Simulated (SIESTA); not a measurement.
# A series of single points on Nd2O3

System: Nd2O3 (P-3m1, 5 atoms in the cell).
Method: Kohn-Sham DFT of a periodic cell, PBEsol, PseudoDojo 0.4 standard with PseudoDojo 3+ lanthanides (4f in the core), converted to PSML, spin-polarised (SIESTA 5.4.2).

The 7 runs differ only in the geometry, by an even scaling of the cell at fixed fractional positions. The structure derives from a Materials Project entry.

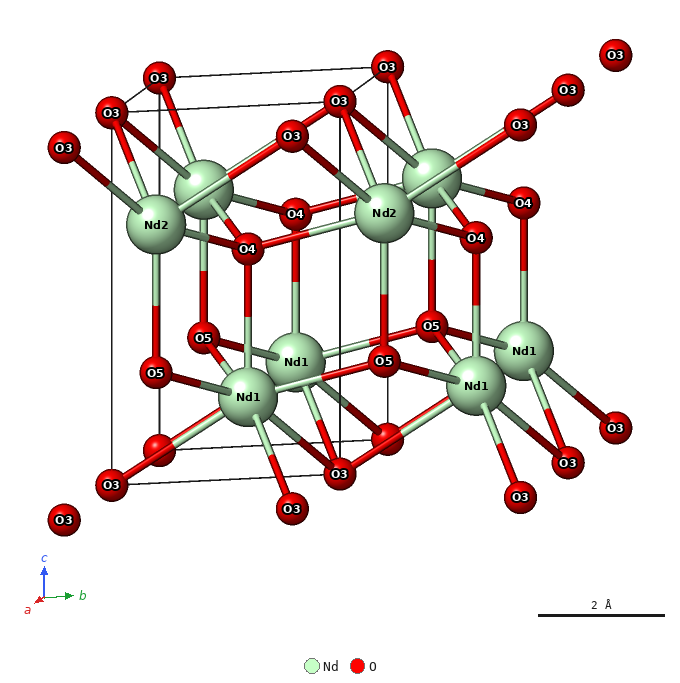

Figure 1. The structure of run 4 (ball-and-stick view of the cell of the calculation, repeated 2 × 2 × 1, seen slightly off an axis; atoms are numbered from 1 in the order of the input). An atom can appear more than once, as a periodic image.

### Input of run 4
```
SystemName                      Nd2O3
SystemLabel                     Nd2O3
NumberOfSpecies                 2
NumberOfAtoms                   5
%block ChemicalSpeciesLabel
  1  60 Nd
  2   8 O
%endblock ChemicalSpeciesLabel

LatticeConstant                 1.0 Ang
%block LatticeVectors
     3.8471623259     0.0000000000     0.0000000000
    -1.9235811630     3.3317403067     0.0000000000
     0.0000000000     0.0000000000     6.0204154300
%endblock LatticeVectors
AtomicCoordinatesFormat         Fractional
%block AtomicCoordinatesAndAtomicSpecies
     0.3333333333     0.6666666667     0.2478600600  1  Nd
     0.6666666667     0.3333333333     0.7521399400  1  Nd
     0.0000000000     0.0000000000     0.0000000000  2  O
     0.3333333333     0.6666666667     0.6451628400  2  O
     0.6666666667     0.3333333333     0.3548371600  2  O
%endblock AtomicCoordinatesAndAtomicSpecies

%block kgrid.MonkhorstPack
    6   0   0  0.0
    0   6   0  0.0
    0   0   4  0.0
%endblock kgrid.MonkhorstPack
XC.Functional                   GGA
XC.Authors                      PBEsol
PAO.BasisSize                   DZP
PAO.EnergyShift                 0.003 Ry
Mesh.Cutoff                     800 Ry
Spin                            polarized
%block DM.InitSpin
    1   3.000
    2   3.000
    3   0.000
    4   0.000
    5   0.000
%endblock DM.InitSpin
OccupationFunction              FD
ElectronicTemperature           0.05 eV
MaxSCFIterations                200
SCF.MustConverge                false
SCF.Mixer.Method                Pulay
SCF.Mixer.Weight                0.1
SCF.Mixer.History               10
SCF.DM.Tolerance                5.0e-05
SCF.H.Tolerance                 1.0e-03 eV
WriteForces                     true
Charge.Mulliken                 end
%block SyntheticAtoms
  1
  6 6 5 5
  2.0 0.0 1.0 0.0
%endblock SyntheticAtoms
%block PAO.Basis
  Nd 5
  n=5 0 2
    3.952 0.000
  n=6 0 2
    9.486 0.000
  n=5 1 2
    4.696 0.000
  n=6 1 1
    9.486
  n=5 2 2
    8.378 0.000
%endblock PAO.Basis
```

Command:
```bash
siesta < Nd2O3.fdf > Nd2O3.out 2>&1
```

Run 2 differs from it as follows:
```diff
-     3.8471623259     0.0000000000     0.0000000000
-    -1.9235811630     3.3317403067     0.0000000000
-     0.0000000000     0.0000000000     6.0204154300
+     3.7951672720     0.0000000000     0.0000000000
+    -1.8975836361     3.2867112692     0.0000000000
+     0.0000000000     0.0000000000     5.9390484904
```

### Results, with one run withheld

| run | volume per atom (Å³) | free energy per atom, from the lowest run given (meV) | pressure (GPa) | gap on the mesh (eV) |
| --- | --- | --- | --- | --- |
| 1 | 14.508 | 27.36 | 10.32 | 3.76 |
| 2 | 14.816 | ? | ? | ? |
| 3 | 15.125 | 2.43 | 2.89 | 3.71 |
| 4 | 15.434 | 0.00 | −0.30 | 3.69 |
| 5 | 15.742 | 3.38 | −3.15 | 3.66 |
| 6 | 16.051 | 11.95 | −5.68 | 3.64 |
| 7 | 16.360 | 25.20 | −8.00 | 3.61 |

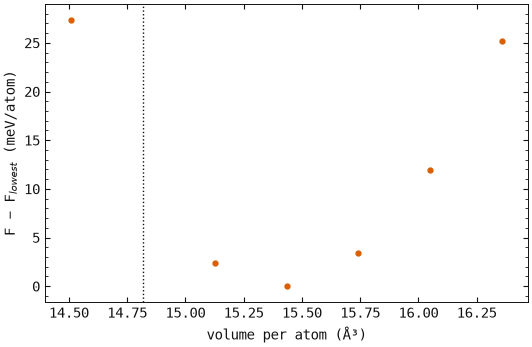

Figure 2. Free energy per atom of the runs given; the dotted line marks run 2.

Estimate the energy of run 2 from the others.

A cubic polynomial in V^(−2/3) (the Birch–Murnaghan form), fitted to the 6 runs given, misses them by at most 0.01 meV per atom. With x = V^(−2/3) − 0.16074 Å⁻², it reads F = 0.37514 − 997.31 x + 6.26e+05 x² + 8.2085e+05 x³ (meV per atom). At run 2 it gives 11.32 meV per atom, and the run itself gives 11.33. The slope of the fit gives a pressure −dF/dV of 6.41 GPa there, and the run prints 6.42 GPa. The fit has its minimum at 15.403 Å³ per atom, where V d²F/dV² gives 152 GPa. Cell shape and fractional positions are held, so this is the stiffness under even scaling; the relaxed bulk modulus wasn't computed. The gap on the mesh goes, without turning, from 3.76 eV in run 1 to 3.61 eV in run 7; run 2 has 3.74 eV. These are gaps of this functional on this mesh, which can miss the band edges; they aren't the measured gap.

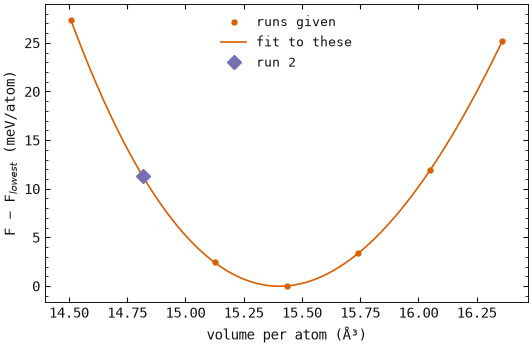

Figure 3. The fit and the withheld run.

### Some lines of the output (run 2)
```
[...]
outcell: Cell volume (Ang**3)        :     74.0814
stepf: Fermi-Dirac step function
siesta: Etot    =     -3420.297548
siesta: FreeEng =     -3420.297548
        iscf     Eharris(eV)        E_KS(eV)     FreeEng(eV)     dDmax    Ef(eV) dHmax(eV)
siesta: E_KS(eV) =            -3430.5653
siesta: E_KS - E_eggbox =     -3430.5653
siesta: Etot    =     -3430.565284
siesta: FreeEng =     -3430.565284
siesta:         Fermi =      -6.852757
siesta: Cell volume =         74.081428 Ang**3
    Orbital volume contribution        =           5.488962 eV
```

Notes on the run: xc_check: WARNING: Pseudopotential generated with GGA PBE functional. Points of doubt noted for this run: mulliken charges of long orbitals; trivalent lanthanide file without f moment. With a small basis of atomic orbitals these values can differ much from converged plane-wave results.

Run times: 7 timed runs behind this (PBEsol single point; inputs of 5 atoms) took 4.6 to 6.1 min of wall time each (median 5.1 min), on one thread of Arm Neoverse V1. The hosts were shared with other jobs, which can slow a run.
